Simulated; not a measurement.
# Run report: Al6GaAs8, geometry relaxation

System: Al6GaAs8 (defect cell, 15 atoms in the cell).
Method: DFT, PBEsol, plane waves, PAW.

The structure derives from a Materials Project entry.

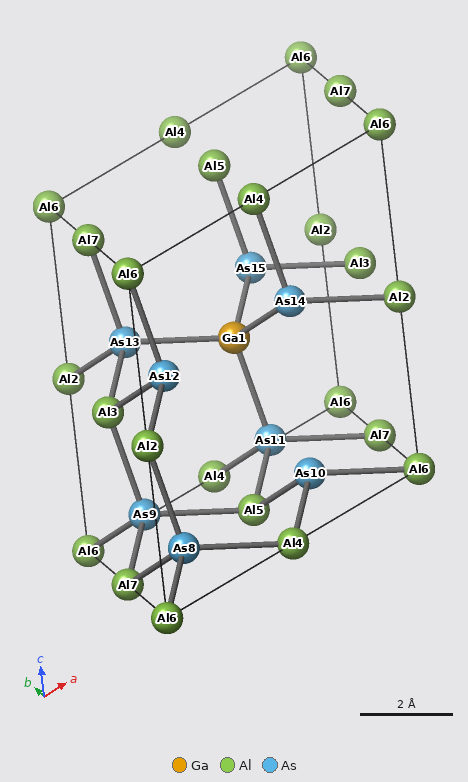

Fig. 1: The starting structure (ball-and-stick view of the cell of the calculation, seen slightly off an axis; atoms are numbered from 1 in the order of the input). An atom can appear more than once, as a periodic image.

**Input**
```yaml
crystal:
  lattice:
    - [0.0, 5.675801601, -5.675801601]
    - [5.675801601, 5.675801601, 0.0]
    - [5.675801601, 0.0, -5.675801601]
  atoms:
    - { symbol: Xx, position: [0.5, -0.5, 0.5] }
    - { symbol: Al, position: [0.0, 0.0, 0.5] }
    - { symbol: Al, position: [0.0, 0.5, 0.5] }
    - { symbol: Al, position: [0.5, 0.0, 0.0] }
    - { symbol: Al, position: [0.5, 0.5, 0.0] }
    - { symbol: Al, position: [0.0, 0.0, 0.0] }
    - { symbol: Al, position: [0.0, 0.5, 0.0] }
    - { symbol: As, position: [0.125, 0.125, 0.125] }
    - { symbol: As, position: [0.125, 0.625, 0.125] }
    - { symbol: As, position: [0.625, 0.125, 0.125] }
    - { symbol: As, position: [0.625, 0.625, 0.125] }
    - { symbol: As, position: [0.125, 0.125, 0.625] }
    - { symbol: As, position: [0.125, 0.625, 0.625] }
    - { symbol: As, position: [0.625, 0.125, 0.625] }
    - { symbol: As, position: [0.625, 0.625, 0.625] }
basis:
  ecutwfc: 420
  xc_grid: 2
kpoints:
  mp_grid: { grid: [2, 2, 2], shift: [0.0, 0.0, 0.0] }
hamiltonian:
  xc: pbesol
scf:
  occupations: { method: gaussian, width: 0.02 }
  max_iter: 80
output:
  forces: true
  eigenvalues: true
relax:
  adjacent_minimum: "off"
  f_tol: 0.02
  max_steps: 60
```

Launched with:
```bash
dft run input.yaml --threads 4 --pin off --max-ram 10240MiB --backend cpu --events-out ev --progress --plain --runs-dir out
```

**Output**
```
Error: YAML parse error: error: line 7 column 17: `Xx` is not an element symbol (H … Og, case-exact)
 --> <input>:7:17
  |
5 |     - [5.675801601, 0.0, -5.675801601]
6 |   atoms:
7 |     - { symbol: Xx, position: [0.5, -0.5, 0.5] }
  |                 ^ `Xx` is not an element symbol (H … Og, case-exact)
8 |     - { symbol: Al, position: [0.0, 0.0, 0.5] }
9 |     - { symbol: Al, position: [0.0, 0.5, 0.5] }
  |
```

**What the run reported**

- outcome: refused by the program
- hardware: 4 threads of Intel Xeon (Sapphire Rapids), 32 GiB of memory available, shared host

**What went wrong**

A setting was made wrong on purpose: an unknown element (`crystal.atoms[0].symbol`). The program refused the input: “YAML parse error: error: line 7 column 17: `Xx` is not an element symbol (H … Og, case-exact) --> <input>:7:17 | 5 | - [5.675801601, 0.0, -5.675801601] 6 | atoms: 7 | - { symbol: Xx, position: [0.5, -0.5, 0.5] } | ^ `Xx` is not an element symbol (H … Og, case-exact) 8 | - { symbol: Al, position: [0.0, 0.0, 0.5] } 9 | …”

Timing: the run behind this (15 atoms in its input) lasted 0.02 s of wall time on 4 threads of Intel Xeon Platinum 8488C (Sapphire Rapids). The machine was shared, and the program was a development build.
